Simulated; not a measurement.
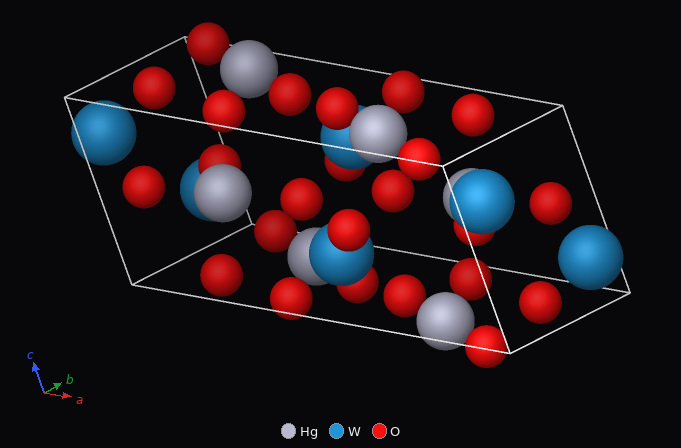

The crystal in a spheres-only representation, seen from a general direction. One conventional unit cell is outlined, and atoms on its boundary appear in each equivalent place.

HgWO$_{4}$, space group C2/c (No. 15), a = 11.29 Å, b = 5.98 Å, c = 5.12 Å, α = 90.00°, β = 113.16°, γ = 90.00°.

The calculation used DFT, PAW plane waves, PBE, with a basis cut at 420 eV, k-points about 0.27 Å⁻¹ apart, Gaussian smearing of 0.015 eV, no spin polarisation.

Predict the gap.

Answer. A semiconductor at this level, with a gap of 2.55 eV on the k-mesh (the true edges may lie between mesh points, so the gap can be somewhat smaller).

Would the cell expand or shrink if it could?

Answer. The computed pressure is 10.1 GPa (compressed: it would expand). The stress isn't hydrostatic: its largest component is 10.7 GPa in size.

The picture shows a measured structure from the Crystallography Open Database, scaled to 98.2 % of the listed volume; the geometry isn't optimised. It was run through an electronic-structure code as a DFT input.

At this level of theory the cell isn't at rest (compressed, at 10 GPa and force components up to 0.6 eV/Å), so its distances can differ from those at equilibrium, the more so the softer the solid.

Time and hardware: the run behind this (12 atoms in its input) needed 2.5 min of wall time on one thread (processor not recorded). The program was a development build.
